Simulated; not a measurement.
# Geometry relaxation, with input and output: HgTe (part 2 of 3)

Continued. System: HgTe (slab, 8 atoms in the cell). Method: DFT r2SCAN, scalar-relativistic, plane waves, PAW, no spin polarisation; cutoff 500 eV, 6×5×1 k-mesh, Gaussian smearing of 0.1 eV. The structure derives from an entry of the Crystallography Open Database. The input holds or restrains some coordinates. It belongs to a series of runs on one base structure; here: clean slab, lower half held.

Geometry of the input (Å; fractional positions):
```
4.6468  0.0000  0.0000
0.0000  6.5715  0.0000
0.0000  0.0000  23.9702
Hg 0.5000  0.5000  0.3546
Te 0.0000  0.2500  0.3546
Hg 0.0000  0.0000  0.4515
Te 0.5000  0.7500  0.4515
Hg 0.5000  0.5000  0.5485
Te 0.0000  0.2500  0.5485
Hg 0.0000  0.0000  0.6454
Te 0.5000  0.7500  0.6454
```

### The program's output, continued
```
SCF iter   1: F=—  HF=-83290.093932 eV  |F-HF|=—  |Δ(HF+E_count)|=         —  Δρ=3.90e-3  dr2=7.42e-2  dr2_τ=7.40e0  ethr=5.15e-4  p=-0.007 e·Å  D=-1.79e-3 V/Å  ΔV_dip=0.04 eV  dr2_dipole=1.28e-2  V_vac-E_F(+/−)=4.81/4.77 eV  ⟨swp⟩=5.2  Hψ=2921  notcnv=0  defer=118
efield: sawtooth ramp at fractional position 0.9800 (handed on by an earlier solve), width 0.0400; the density the first Hamiltonian is built on has a dipole p = -0.007 e·Å; the dipole correction subtracts the counter field D = -1.79e-3 V/Å, which shifts the + side's vacuum level by +0.04 eV against the − side's; the planar-averaged density in the ramp window peaks in size at 1.5e-6 e/Å³
preconditioner: auto → Resta (q_TF=auto, 2.081 Å⁻¹)  ε∞=2.3  [insulator: Δε(μ)=0.570 eV  Ē_g=10.255 eV  σ=0.100 eV  W_gap=1.00  n_scr=120 (ndim 8)  ℏωp=11.6 eV  f_vac=0.606  D(μ)=0.00/eV (n_scr^D=0)  ε∞_Penn≈2.3  vacuum switching on, ρ_ref=7.6e-3 e/Å³]
SCF iter   2: F=—  HF=-83291.074377 eV  |F-HF|=—  |Δ(HF+E_count)|=   9.80e-1  Δρ=2.12e-3  dr2=1.25e-1  dr2_τ=4.36e-3  ethr=5.15e-5  p=0.070 e·Å  D=1.74e-2 V/Å  ΔV_dip=-0.42 eV  dr2_dipole=4.09e-2  V_vac-E_F(+/−)=4.50/4.92 eV  ⟨swp⟩=3.0  Hψ=2537  notcnv=0  defer=122
SCF iter   3: F=—  HF=-83291.054863 eV  |F-HF|=—  |Δ(HF+E_count)|=   1.95e-2  Δρ=1.33e-3  dr2=1.84e-2  dr2_τ=7.09e-4  ethr=5.15e-5  p=0.005 e·Å  D=1.18e-3 V/Å  ΔV_dip=-0.03 eV  dr2_dipole=6.08e-5  V_vac-E_F(+/−)=4.77/4.80 eV  ⟨swp⟩=2.0  Hψ=1304  notcnv=0  defer=122
SCF iter   4: F=—  HF=-83291.054272 eV  |F-HF|=—  |Δ(HF+E_count)|=   5.91e-4  Δρ=6.12e-4  dr2=1.27e-2  dr2_τ=2.61e-4  ethr=1.28e-5  p=0.028 e·Å  D=6.80e-3 V/Å  ΔV_dip=-0.16 eV  dr2_dipole=5.64e-3  V_vac-E_F(+/−)=4.72/4.88 eV  ⟨swp⟩=2.0  Hψ=1939  notcnv=0  defer=122
SCF iter   5: F=—  HF=-83291.053396 eV  |F-HF|=—  |Δ(HF+E_count)|=   8.76e-4  Δρ=2.27e-4  dr2=8.34e-4  dr2_τ=4.36e-5  ethr=8.80e-6  p=0.003 e·Å  D=7.39e-4 V/Å  ΔV_dip=-0.02 eV  dr2_dipole=4.91e-5  V_vac-E_F(+/−)=4.79/4.81 eV  ⟨swp⟩=1.5  Hψ=1118  notcnv=0  defer=122
SCF iter   6: F=—  HF=-83291.053487 eV  |F-HF|=—  |Δ(HF+E_count)|=   9.10e-5  Δρ=1.02e-4  dr2=1.01e-4  dr2_τ=6.94e-6  ethr=5.79e-7  p=0.005 e·Å  D=1.26e-3 V/Å  ΔV_dip=-0.03 eV  dr2_dipole=1.16e-7  V_vac-E_F(+/−)=4.79/4.82 eV  ⟨swp⟩=2.0  Hψ=1268  notcnv=0  defer=122
SCF iter   7: F=-83291.053536 eV  HF=-83291.053538 eV  |F-HF|=1.64e-6  |Δ(HF+E_count)|=   5.07e-5  Δρ=3.41e-5  dr2=1.12e-5  dr2_τ=4.90e-7  ethr=3.45e-8  p=0.005 e·Å  D=1.21e-3 V/Å  ΔV_dip=-0.03 eV  dr2_dipole=5.56e-7  V_vac-E_F(+/−)=4.79/4.82 eV  ⟨swp⟩=20.9  Hψ=9777  notcnv=0
SCF 4 converged in 7 iterations: F = -83291.053536 eV  dr2 = 1.12e-5
relax step   4: F+E_penalty+E_count = -83291.05353589 eV  Δ(F+E_penalty+E_count) = -6.758e-2 eV  max|allowed force component| = 1.155e-1 eV/Å  Δτ_max = 0.1977 Å  (7 SCF iters, dr2 threshold 4.97e-5 eV, accepted)
SCF iter   1: F=—  HF=-83290.621886 eV  |F-HF|=—  |Δ(HF+E_count)|=         —  Δρ=1.66e-3  dr2=1.63e-2  dr2_τ=1.17e0  ethr=8.13e-5  p=0.005 e·Å  D=1.21e-3 V/Å  ΔV_dip=-0.03 eV  dr2_dipole=3.20e-3  V_vac-E_F(+/−)=4.78/4.81 eV  ⟨swp⟩=4.1  Hψ=2702  notcnv=0  defer=120
efield: sawtooth ramp at fractional position 0.9800 (handed on by an earlier solve), width 0.0400; the density the first Hamiltonian is built on has a dipole p = 0.005 e·Å; the dipole correction subtracts the counter field D = 1.21e-3 V/Å, which shifts the + side's vacuum level by -0.03 eV against the − side's; the planar-averaged density in the ramp window peaks in size at 1.2e-6 e/Å³
preconditioner: auto → Resta (q_TF=auto, 2.081 Å⁻¹)  ε∞=2.3  [insulator: Δε(μ)=0.546 eV  Ē_g=10.280 eV  σ=0.100 eV  W_gap=1.00  n_scr=120 (ndim 8)  ℏωp=11.6 eV  f_vac=0.607  D(μ)=0.00/eV (n_scr^D=0)  ε∞_Penn≈2.3  vacuum switching on, ρ_ref=7.7e-3 e/Å³]
SCF iter   2: F=—  HF=-83291.064098 eV  |F-HF|=—  |Δ(HF+E_count)|=   4.42e-1  Δρ=8.94e-4  dr2=2.22e-2  dr2_τ=7.46e-4  ethr=1.13e-5  p=0.043 e·Å  D=1.06e-2 V/Å  ΔV_dip=-0.25 eV  dr2_dipole=8.13e-3  V_vac-E_F(+/−)=4.64/4.89 eV  ⟨swp⟩=3.0  Hψ=2372  notcnv=0  defer=123
SCF iter   3: F=—  HF=-83291.060671 eV  |F-HF|=—  |Δ(HF+E_count)|=   3.43e-3  Δρ=6.62e-4  dr2=3.64e-3  dr2_τ=1.82e-4  ethr=1.13e-5  p=0.015 e·Å  D=3.72e-3 V/Å  ΔV_dip=-0.09 eV  dr2_dipole=5.30e-6  V_vac-E_F(+/−)=4.74/4.83 eV  ⟨swp⟩=2.0  Hψ=1099  notcnv=0  defer=123
SCF iter   4: F=—  HF=-83291.060585 eV  |F-HF|=—  |Δ(HF+E_count)|=   8.61e-5  Δρ=3.88e-4  dr2=1.33e-3  dr2_τ=6.72e-5  ethr=2.53e-6  p=0.019 e·Å  D=4.72e-3 V/Å  ΔV_dip=-0.11 eV  dr2_dipole=3.05e-4  V_vac-E_F(+/−)=4.74/4.85 eV  ⟨swp⟩=2.0  Hψ=1298  notcnv=0  defer=123
SCF iter   5: F=—  HF=-83291.060914 eV  |F-HF|=—  |Δ(HF+E_count)|=   3.29e-4  Δρ=1.05e-4  dr2=1.53e-4  dr2_τ=9.89e-6  ethr=9.24e-7  p=0.013 e·Å  D=3.26e-3 V/Å  ΔV_dip=-0.08 eV  dr2_dipole=3.25e-6  V_vac-E_F(+/−)=4.75/4.83 eV  ⟨swp⟩=2.0  Hψ=1804  notcnv=0  defer=123
SCF iter   6: F=—  HF=-83291.060942 eV  |F-HF|=—  |Δ(HF+E_count)|=   2.85e-5  Δρ=4.41e-5  dr2=4.68e-5  dr2_τ=1.26e-6  ethr=1.07e-7  p=0.013 e·Å  D=3.32e-3 V/Å  ΔV_dip=-0.08 eV  dr2_dipole=1.61e-7  V_vac-E_F(+/−)=4.76/4.84 eV  ⟨swp⟩=2.0  Hψ=1325  notcnv=0  defer=123
SCF iter   7: F=—  HF=-83291.060941 eV  |F-HF|=—  |Δ(HF+E_count)|=   1.04e-6  Δρ=2.31e-5  dr2=7.57e-6  dr2_τ=1.30e-7  ethr=3.25e-8  p=0.013 e·Å  D=3.31e-3 V/Å  ΔV_dip=-0.08 eV  dr2_dipole=2.68e-7  V_vac-E_F(+/−)=4.76/4.84 eV  ⟨swp⟩=2.0  Hψ=1038  notcnv=0  defer=123
SCF iter   8: F=-83291.060940 eV  HF=-83291.060941 eV  |F-HF|=6.61e-7  |Δ(HF+E_count)|=   2.15e-7  Δρ=1.02e-5  dr2=1.18e-6  dr2_τ=2.39e-8  ethr=9.68e-10  p=0.014 e·Å  D=3.35e-3 V/Å  ΔV_dip=-0.08 eV  dr2_dipole=4.47e-8  V_vac-E_F(+/−)=4.76/4.84 eV  ⟨swp⟩=18.4  Hψ=8714  notcnv=0
SCF 5 converged in 8 iterations: F = -83291.060940 eV  dr2 = 1.18e-6
relax step   5: F+E_penalty+E_count = -83291.06094048 eV  Δ(F+E_penalty+E_count) = -7.405e-3 eV  max|allowed force component| = 1.945e-2 eV/Å  Δτ_max = 0.0770 Å  (8 SCF iters, dr2 threshold 1.39e-6 eV, accepted)
iter 1 solved again at ethr=8.23e-10 eV; its pass at ethr=3.10e-3 eV (dr2=1.18e-6 eV) is discarded
SCF iter   1: F=—  HF=-83291.060941 eV  |F-HF|=—  |Δ(HF+E_count)|=         —  Δρ=1.02e-5  dr2=1.19e-6  dr2_τ=2.39e-8  ethr=8.23e-10  p=0.014 e·Å  D=3.35e-3 V/Å  ΔV_dip=-0.08 eV  dr2_dipole=4.47e-8  V_vac-E_F(+/−)=4.76/4.84 eV  ⟨swp⟩=1.0  Hψ=2520  notcnv=0
efield: sawtooth ramp at fractional position 0.9800 (handed on by an earlier solve), width 0.0400; the density the first Hamiltonian is built on has a dipole p = 0.014 e·Å; the dipole correction subtracts the counter field D = 3.35e-3 V/Å, which shifts the + side's vacuum level by -0.08 eV against the − side's; the planar-averaged density in the ramp window peaks in size at 1.2e-6 e/Å³
preconditioner: auto → Resta (q_TF=auto, 2.081 Å⁻¹)  ε∞=2.3  [insulator: Δε(μ)=0.537 eV  Ē_g=10.286 eV  σ=0.100 eV  W_gap=1.00  n_scr=120 (ndim 8)  ℏωp=11.6 eV  f_vac=0.607  D(μ)=0.00/eV (n_scr^D=0)  ε∞_Penn≈2.3  vacuum switching on, ρ_ref=7.7e-3 e/Å³]
SCF iter   2: F=—  HF=-83291.060941 eV  |F-HF|=—  |Δ(HF+E_count)|=   1.61e-7  Δρ=4.45e-6  dr2=2.21e-7  dr2_τ=3.11e-8  ethr=8.23e-10  p=0.014 e·Å  D=3.38e-3 V/Å  ΔV_dip=-0.08 eV  dr2_dipole=4.95e-8  V_vac-E_F(+/−)=4.76/4.84 eV  ⟨swp⟩=2.0  Hψ=1304  notcnv=0
SCF iter   3: F=—  HF=-83291.060941 eV  |F-HF|=—  |Δ(HF+E_count)|=   5.41e-8  Δρ=2.45e-6  dr2=2.22e-7  dr2_τ=3.96e-9  ethr=6.94e-11  p=0.014 e·Å  D=3.34e-3 V/Å  ΔV_dip=-0.08 eV  dr2_dipole=9.49e-8  V_vac-E_F(+/−)=4.76/4.84 eV  ⟨swp⟩=11.7  Hψ=6818  notcnv=0
SCF iter   4: F=-83291.060941 eV  HF=-83291.060941 eV  |F-HF|=8.88e-10  |Δ(HF+E_count)|=   1.97e-8  Δρ=1.16e-6  dr2=1.19e-8  dr2_τ=7.89e-10  ethr=6.94e-11  p=0.014 e·Å  D=3.37e-3 V/Å  ΔV_dip=-0.08 eV  dr2_dipole=2.77e-9  V_vac-E_F(+/−)=4.76/4.84 eV  ⟨swp⟩=8.5  Hψ=6390  notcnv=0
SCF 6 converged in 4 iterations: F = -83291.060941 eV  dr2 = 1.19e-8
relax step   6: F+E_penalty+E_count = -83291.06094101 eV  Δ(F+E_penalty+E_count) = -5.336e-7 eV  max|allowed force component| = 2.063e-2 eV/Å  Δτ_max = 0.0000 Å  (4 SCF iters, accepted)
iter 1 solved again at ethr=8.22e-12 eV; its pass at ethr=3.10e-3 eV (dr2=1.18e-8 eV) is discarded
SCF iter   1: F=—  HF=-83291.060941 eV  |F-HF|=—  |Δ(HF+E_count)|=         —  Δρ=1.16e-6  dr2=1.19e-8  dr2_τ=7.89e-10  ethr=8.22e-12  p=0.014 e·Å  D=3.37e-3 V/Å  ΔV_dip=-0.08 eV  dr2_dipole=2.77e-9  V_vac-E_F(+/−)=4.76/4.84 eV  ⟨swp⟩=1.0  Hψ=2903  notcnv=0
efield: sawtooth ramp at fractional position 0.9800 (kept from the solve that this one continues, or follows in the run), width 0.0400; the density the first Hamiltonian is built on has a dipole p = 0.014 e·Å; the dipole correction subtracts the counter field D = 3.37e-3 V/Å, which shifts the + side's vacuum level by -0.08 eV against the − side's; the planar-averaged density in the ramp window peaks in size at 1.2e-6 e/Å³
SCF iter   2: F=-83291.060941 eV  HF=-83291.060941 eV  |F-HF|=6.94e-9  |Δ(HF+E_count)|=   5.09e-9  Δρ=6.78e-7  dr2=9.65e-9  dr2_τ=2.68e-10  ethr=8.22e-12  p=0.014 e·Å  D=3.36e-3 V/Å  ΔV_dip=-0.08 eV  dr2_dipole=3.22e-9  V_vac-E_F(+/−)=4.76/4.84 eV  ⟨swp⟩=9.9  Hψ=6166  notcnv=0
SCF 7 converged in 2 iterations: F = -83291.060941 eV  dr2 = 9.65e-9
```

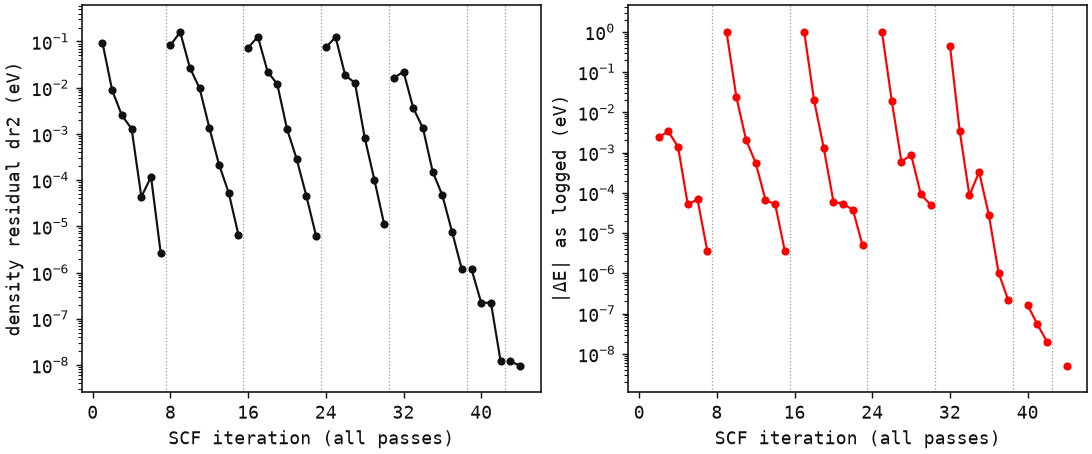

Figure 1. Convergence of the self-consistent field: density residual dr2 and size of the energy change against the SCF iteration. Dotted lines part the SCF passes that the log prints in full.

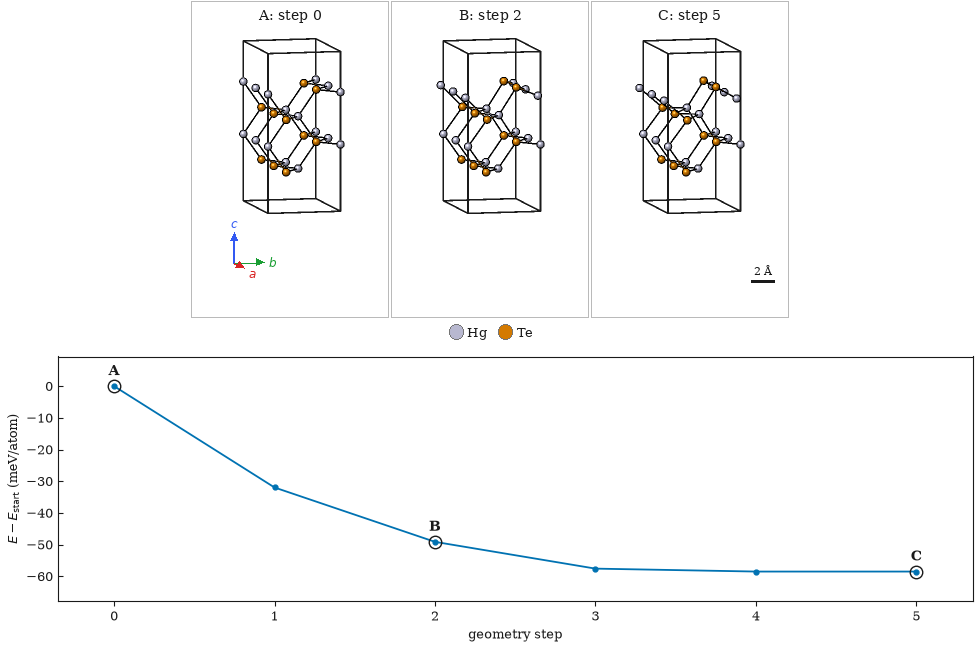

Figure 2. Frames of the restrained relaxation (ball-and-stick view of the 2 × 1 repeat of the cell, with the vacuum cut short, seen slightly off an axis) above the curves, on which the letters mark them (the first geometry is step 0 here and step 1 in the log).

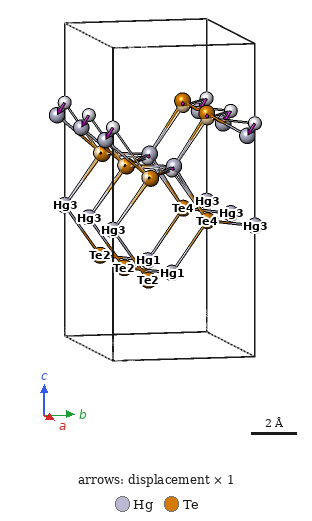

Figure 3. Start (faint) and end (solid) with the displacements as pink arrows, at true length (ball-and-stick view of the 2 × 1 repeat of the cell, with the vacuum cut short, seen slightly off an axis). Hg7 moves most: 0.66 Å. Largest moves by element: Hg 0.66 Å, Te 0.23 Å. The cell doesn't change. Among the contacts that change: Te4–Hg5 2.846 → 2.950 Å, Te6–Hg7 2.846 → 2.766 Å, Hg7–Te8 2.846 → 2.782 Å, Hg5–Te8 2.846 → 2.806 Å. Among the angles that change: Hg5–Te8–Hg7 109.5° → 91.2°, Hg3–Te6–Hg7 109.5° → 93.3°, Te6–Hg7–Te8 109.5° → 122.8°. The energy falls by 58.5 meV per atom in 5 geometry steps. The largest force component left free by the constraints goes from 0.76 to 0.021 eV/Å. (Atoms are counted from 1 in the order of the input.)

```
WARN: The output density's exchange-correlation potential varies sharply where the density is thin. Do not read a vacuum level from v_tot or v_xc, or from such a field of the output density. On a cell that repeats whose density bears no net charge and no dipole along the vacuum's axis use v_es (v_loc + v_h of the components); under efield.dipole_correction with no amplitude use v_es + v_field, which holds any external_charges[].barrier, or the levels of the report's work_function block, which leave it out; under a non-zero efield.amplitude the vacuum is tilted and has no level; on a cell that repeats and bears such a dipole with no correction it is tilted too, and efield.dipole_correction with no amplitude gives each side of its ramp a level where efield: is served; in a cell that repeats whose density bears a net charge (total_charge, or a fill off its count) it is curved and has none; of a slab under crystal.periodic whose density bears no net charge use v_es, which has a level on each side, short of where the two are joined; of another it falls or rises all the way out and has none; of a slab beside external_charges read slab_vacuum_level instead, which it has where they leave it neutral. The grid or the basis barely resolves most such structure, and the values can differ between equally converged runs; as a rule a tighter scf.convergence.dr2_threshold does not remove it. Where the density itself ripples (under the LDA too) a higher basis.ecutwfc lessens it. The files hold the spikes' plane waves up to the density's cutoff. Files: v_tot_of_output_density and the like, and their columns of v_z.tsv (output.write_potential); v_xc_of_output_density and the like, and their columns of v_comp_z.tsv (output.write_potential_components). Measured: with its Gaussian average of σ = 0.25 Å subtracted twice, the exchange-correlation potential is over 0.1 eV at 3790 of the grid points where the equally averaged density (valence and model cores) is under 1e-3 e/Å³, and 0.533 eV at the most among them, at an averaged density of 1.0e-3 e/Å³. The input density's (outcome.potential() and, of a run that writes arrays, v_tot and v_xc) is over 0.1 eV, so measured, at 2127 points of its own thin density, 0.530 eV at the most. See output.write_potential in the manual, Limitations
SCF converged after 2 iterations
Free energy (F): -83291.060941 eV
Harris-Foulkes:  -83291.060941 eV  (|F-HF|=6.94e-9)
Internal energy: -83291.060938 eV  (E = F + TS)
E sigma→0 (E₀):  -83291.060940 eV
Entropy (-TS):   -0.000003 eV (-0.000 meV/atom)
Fermi energy:    0.124812 eV
Dipole field:    D = 0.003400 V/Å  (p = 0.013754 e·Å, saw-weighted, corrected)
Work function:   Φ+ = 4.7555 eV   Φ− = 4.8370 eV
Levels:          The Fermi level and band energies are counted from a zero that moves with the ramp; work functions are not
--- Per-component energies (eV) ---
  E_band       = -4422.149460
  E_kinetic    = 3129.619480
  E_local      = -116932.073347  (includes V_loc(G=0)·N_el)
  E_nonlocal   = -943.680232
  E_hartree    = 57611.745166
  E_xc         = -1287.905514
  E_vxc        = -1600.337531  (∫ρ·V_xc dr)
  E_paw        = -58632.496099  (= ΣΔE_a)
  E_vpaw       = -3408.184970  (= ΣTr[D̂ρ^β])
  E_aug_tail   = 0.001383  (compensation charges beyond the density's cutoff)
  E_vtau       = 108.993907  (kinetic-family band-sum trace: ∫τ·v_τ [+ j·A + Jᵃ·Aᵃ] dr)
  E_efield     = 0.000023  (sawtooth field / dipole correction)
  E_vefield    = 0.014638  (∫n·V_field dr)
  E_ewald      = 33763.184491
  E_core_change = 0.543711  (= ΣΔE_core)
  E_smearing   = -0.000003  (= −TS)
  E_closure    = -0.000000  (closes the sum)
  Σ components = -83291.060941   (vs F -83291.060941, Δ=0.00e0)
--- Forces (eV/Å), atoms counted from 1 ---
  atom   1  Hg     0.00000000    -0.84575160     0.73702513
  atom   2  Te     0.00000000     0.39232875    -0.70596059
  atom   3  Hg     0.00000000     0.10752407    -0.05238193
  atom   4  Te     0.00000000     0.34454385     0.04258177
  atom   5  Hg     0.00000000     0.00183547    -0.00203447
  atom   6  Te     0.00000000     0.01150180    -0.00206456
  atom   7  Hg     0.00000000    -0.01708120    -0.02061488
  atom   8  Te     0.00000000     0.00510885     0.00350437
  max |Σ_I F_I| component: 5.48e-5 eV/Å
--- Band table (eV; the first three rows and the last of 12) ---
```

Timing: a run of the r2SCAN relaxation behind this (8 atoms in its input) took 2.5 min on 4 threads of Intel Xeon 6975P-C (Granite Rapids), with a peak memory of 3.4 GiB. The command was `dft run input.yaml --threads 4 --pin off --max-ram 10240MiB --backend cpu --events-out ev --progress --plain --runs-dir out`. The host was shared with other jobs. The program was a development build.
